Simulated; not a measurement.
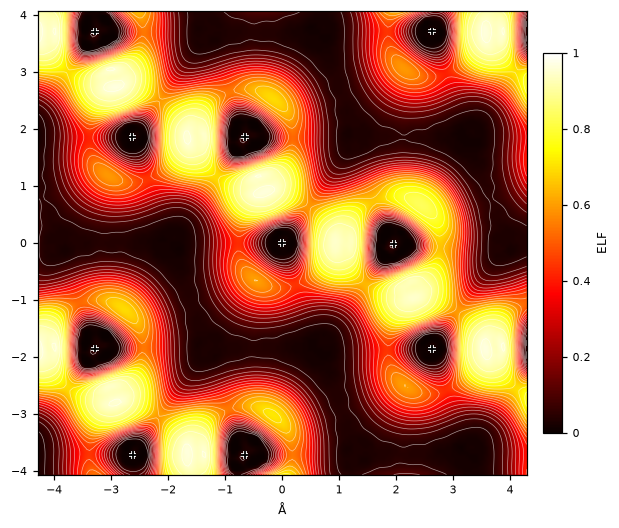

The electron localisation function on a plane through atoms (crosses mark nuclei in the plane).

Level of theory: DFT PBE, scalar-relativistic, plane waves, PAW.

Candidates:
A. B$_{15}$P$_{16}$C (cell charge +1, with a compensating background) (cell with a defect), a = 7.88 Å, b = 7.88 Å, c = 7.88 Å, α = 109.47°, β = 109.47°, γ = 109.47°. 
B. B$_{15}$P$_{16}$ (cell with a defect), a = 7.88 Å, b = 7.88 Å, c = 7.88 Å, α = 109.47°, β = 109.47°, γ = 109.47°. Spin-polarised.
C. FePt$_{3}$ (interface cell), a = 3.91 Å, b = 5.53 Å, c = 11.06 Å, α = 90.00°, β = 90.00°, γ = 90.00°. Spin-polarised.

Question: Which system is this?

Answer: Candidate B: B$_{15}$P$_{16}$ on the (100) plane of the calculation cell, which holds B and P. B–P (1.96 Å): the ELF peaks at about 0.95 between the atoms (a covalent bond).

Run times: 3 timed runs behind this (inputs of 16 to 32 atoms) took 8.4 s to 10 min of wall time each, on 4 threads of Arm Neoverse V2 or Intel Xeon Platinum 8259CL (Skylake/Cascade Lake). The hosts were shared, so the times are rough. The program was a development build.
